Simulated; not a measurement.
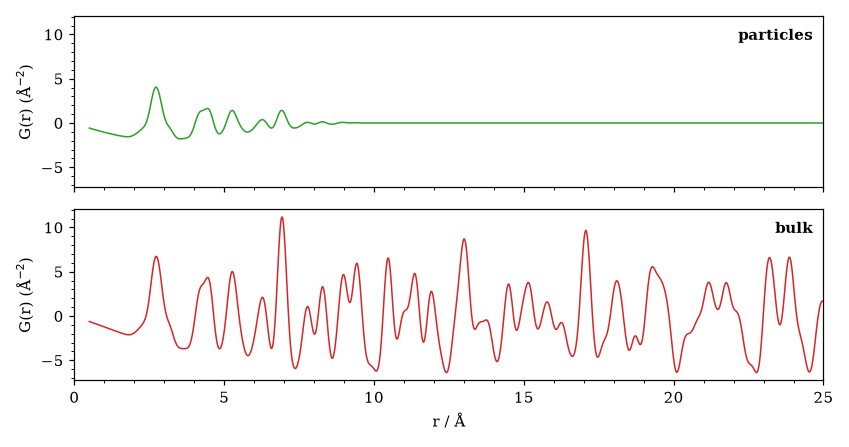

The curve is a calculated X-ray PDF: distances of the static structure, each pair weighted by the product of the atomic numbers (X-ray weights at Q = 0), broadened by Gaussians with σ = 0.15 Å, for spherical particles of NiB2Mo2 with the bulk structure: the bulk G(r) is multiplied by the envelope of a sphere of diameter D, 1 − 3r/2D + r³/2D³, with no surface relaxation. The number density is 0.0978 atoms per Å³. It is based on the input geometry of an electronic-structure calculation (not necessarily at equilibrium).

### How large are the particles?

About 10 Å (1.0 nm): the signal is half of the bulk amplitude at r ≈ 3.5 Å and vanishes at r = D, fading from view somewhat earlier.

### Roughly how many atoms does one particle hold?

About 51 (number density 0.0978 Å⁻³ times πD³/6).

The run behind this (5 atoms in its input) took 44 s of wall time on 2 threads of Arm Neoverse V1, with a peak memory of 0.62 GiB. The host was shared, and the program was a development build.
